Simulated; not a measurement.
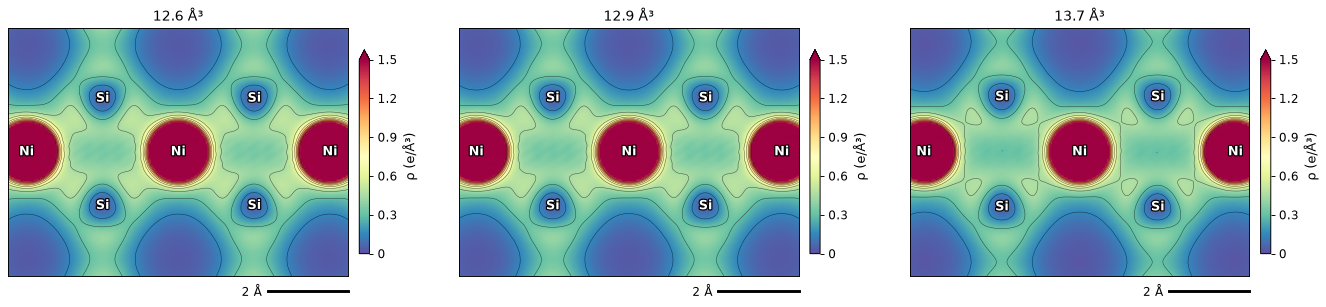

Si2Ni. The valence pseudo-density of cells scaled evenly to different volumes (given per atom above each panel), on the (11̄0) plane of each (indices in the axes of the cell below), at one length scale and on one colour scale.

The program warned that a starting moment wasn't kept; spin-polarised, but the moments vanished.

Theory: Kohn-Sham DFT of a periodic cell, PBE, built-in PAW.

Core electrons are frozen (PAW), and the valence fields are smoothed inside the atomic spheres.

The largest cell:

```cif
data_structure
_symmetry_space_group_name_H-M 'P 1'
_symmetry_Int_Tables_number 1
_cell_length_a 3.8729
_cell_length_b 3.8729
_cell_length_c 3.8729
_cell_angle_alpha 60.000
_cell_angle_beta 60.000
_cell_angle_gamma 60.000
_cell_volume 41.08
loop_
_atom_site_label
_atom_site_type_symbol
_atom_site_fract_x
_atom_site_fract_y
_atom_site_fract_z
_atom_site_occupancy
Ni1 Ni 0.00000 0.00000 0.00000 1
Si1 Si 0.75000 0.75000 0.75000 1
Si2 Si 0.25000 0.25000 0.25000 1
```

| volume (Å³/atom) | Si–Ni contact in the plane (Å) | ρ at its midpoint (e/Å³) | pressure (GPa) | 
| --- | --- | --- | --- |
| 12.64 | 2.309 | 0.502 | 10.8 | 
| 12.90 | 2.325 | 0.489 | 7.2 | 
| 13.17 | 2.341 | ? | ? | 
| 13.69 | 2.372 | 0.452 | −2.0 | 

What values belong in the row with question marks?

Answer. Over the known rows ln ρ falls by 1.67 per Å of Si–Ni distance (a least-squares line), which gives 0.476 e/Å³ at 2.341 Å; the calculation gives 0.475 e/Å³. For the pressure, a straight line in volume between the neighbouring rows gives 4.1 GPa; the calculation gives 3.8.

Cost: 4 timed runs behind this (PBE single point; inputs of 3 atoms) took 2.9 to 3 s of wall time each, on 2 threads of Arm Neoverse V1. Launch command: `dft run input.yaml --threads 2 --pin off --max-ram 5632MiB --backend cpu --events-out ev --progress --plain --runs-dir out`. The hosts were shared with other jobs. The program was a development build.
